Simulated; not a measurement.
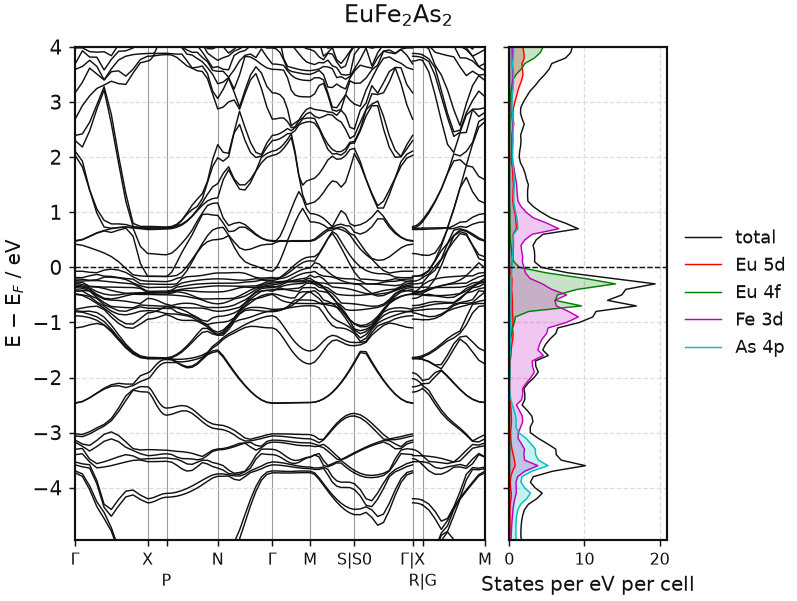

Band structure and density of states. Energies are counted from the Fermi level. The partial curves are projected on Löwdin-orthogonalised atomic shells.

System: EuFe₂As₂, space group I4/mmm, 5 atoms in the cell, EuFe2As2 type.

```yaml
crystal:
  lattice:
    - [0.00000, 2.81013, 5.36938]
    - [2.81013, 0.00000, 5.36938]
    - [2.81013, 2.81013, 0.00000]
  atoms:
    - { symbol: Eu, position: [0.00000, 0.00000, 0.00000] }
    - { symbol: Fe, position: [0.75000, 0.75000, 0.75000] }
    - { symbol: Fe, position: [0.25000, 0.25000, 0.25000] }
    - { symbol: As, position: [0.35968, 0.35968, 0.64032] }
    - { symbol: As, position: [0.64032, 0.64032, 0.35968] }
```

DFT PBE, spin-orbit coupling, plane waves, PAW, 8×8×8 k mesh, 420 eV cutoff, Gaussian smearing of 0.05 eV.

Does this material conduct, going by its bands?

A metal: bands cross the Fermi level along this path.

On which lines of the path do bands cross the Fermi level?

Bands cross the Fermi level on Γ–X, P–N, N–Γ, Γ–M, M–S, S0–Γ and G–M, and not on X–P and X–R.

By band count a gap could open at this filling. What closes it?

The last band that the electron count would fill rises to 0.65 eV above the Fermi level between M and S, leaving holes there, and the next band dips to 0.26 eV below it at P, holding electrons: an overlap of 0.91 eV.

The run is magnetic, with a net spin moment of 6.8 μB a cell, so time reversal doesn't pair the spinor levels.

Run time: the run behind this (5 atoms in its input, 2 SCF iterations) took 2 min (wall time) on 4 threads of Intel Xeon 6975P-C (Granite Rapids), with a peak memory of 2.6 GiB. The command was `dft run input.yaml --threads 4 --pin off --max-ram 7168MiB --backend cpu --events-out ev --progress --plain --runs-dir out`. The host was shared with other jobs. The program was a development build.
